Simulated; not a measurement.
Input structure:

```cif
data_structure
_symmetry_space_group_name_H-M 'P 1'
_symmetry_Int_Tables_number 1
_cell_length_a 5.6738
_cell_length_b 5.6738
_cell_length_c 6.9630
_cell_angle_alpha 90.000
_cell_angle_beta 90.000
_cell_angle_gamma 120.000
_cell_volume 194.12
loop_
_atom_site_label
_atom_site_type_symbol
_atom_site_fract_x
_atom_site_fract_y
_atom_site_fract_z
_atom_site_occupancy
Ba1 Ba 0.33333 0.66667 0.66663 1
Ti1 Ti 0.33333 0.66667 0.17437 1
O1 O 0.16858 0.33715 0.32368 1
O2 O 0.16858 0.83142 0.32368 1
O3 O 0.66285 0.83142 0.32368 1
Ba2 Ba 0.00000 0.00000 0.99997 1
Ti2 Ti 0.00000 0.00000 0.50770 1
O4 O 0.83524 0.67049 0.65701 1
O5 O 0.83524 0.16476 0.65701 1
O6 O 0.32951 0.16476 0.65701 1
Ba3 Ba 0.66667 0.33333 0.33330 1
Ti3 Ti 0.66667 0.33333 0.84104 1
O7 O 0.50191 0.00382 0.99034 1
O8 O 0.50191 0.49809 0.99034 1
O9 O 0.99618 0.49809 0.99034 1
```

What does this file describe?

Answer. The structure is one of BaTiO₃. Space group: R3m (No. 160). Lattice: rhombohedral (trigonal R). Cell content: 3 Ba, 3 Ti, 9 O, that is 3 formula units. Around each Ba lie twelve O in a cuboctahedral arrangement at 2.80 to 2.89 Å. The neighbours of Ti are six O in a distorted octahedral arrangement at 1.92 to 2.09 Å. Each O atom is coordinated by four Ba and two Ti in a distorted octahedral arrangement (2.80 to 2.89 Å to Ba, 1.92 to 2.09 Å to Ti). The bonds build a three-dimensional framework.

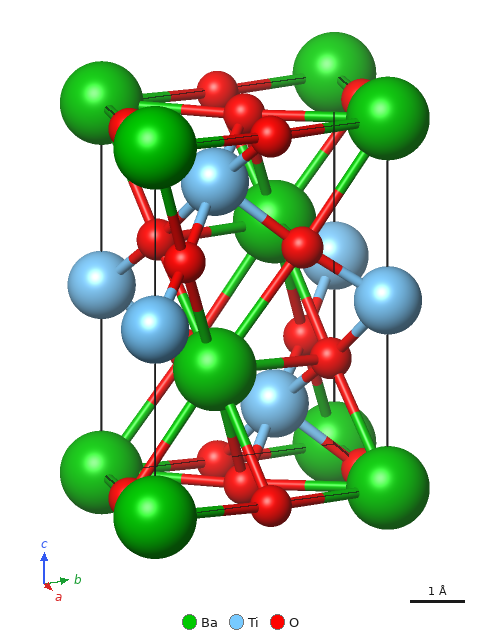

This ball-and-stick model is shown slightly off an axis. The lines enclose the conventional unit cell; boundary atoms appear with their images. Colours: barium green, titanium blue, oxygen red.

The structure comes from a structure as deposited in the Crystallography Open Database. What is shown is the relaxed result from the program, DFT r2SCAN+U, scalar-relativistic, plane waves, PAW.

Cost: the r2SCAN+U cell relaxation behind this (5 atoms in its input) took 60 s of wall time on 2 threads of Intel Xeon Platinum 8488C (Sapphire Rapids), with a peak memory of 0.56 GiB. Command: `dft run input.yaml --threads 2 --pin off --max-ram 5120MiB --backend cpu --events-out ev --progress --plain --runs-dir out`. The host was shared with other jobs. The program was a development build.
